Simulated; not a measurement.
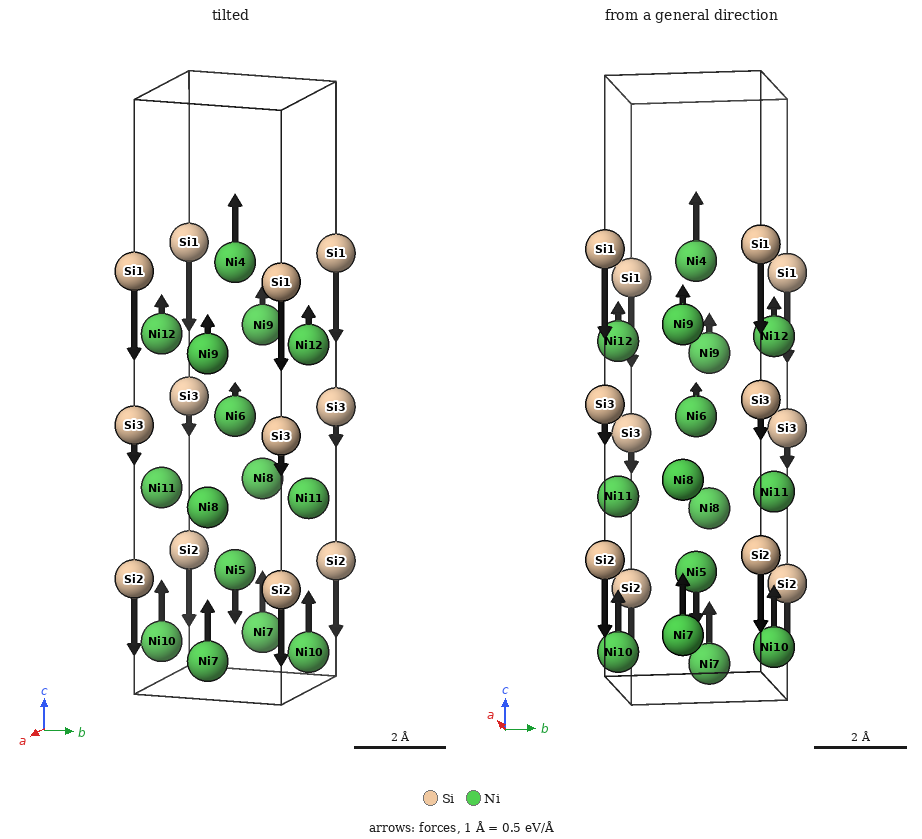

View slightly off an axis and from a general direction, drawn as a spheres-only model. The wireframe shows the simulation cell. The arrows are the computed forces on the atoms.

System: SiNi$_{3}$. Electronic-structure method: DFT PBEsol, scalar-relativistic, plane waves, PAW. Parameters: a 420 eV plane-wave basis, k-points on a 13×13×5 grid, Gaussian smearing of 0.15 eV, no spin polarisation (a spin-restricted run, not always the ground state).

### Could this be the end point of a relaxation?

No. The atoms still feel forces of up to about 0.81 eV/Å, far above a usual threshold of 0.01 to 0.03 eV/Å.

### Name the atom under the greatest force.

Si1, about 0.81 eV/Å.

Starting structure: a structure as deposited in the Crystallography Open Database. The crystal was then opened or pressed together across a cut. The program was used for an electronic-structure calculation on it.

Cost: the PBEsol single point behind this (12 atoms in its input) took 2.1 min of wall time on 2 threads of Arm Neoverse V1, with a peak memory of 1.2 GiB. The host was shared with other jobs. The program was a development build.
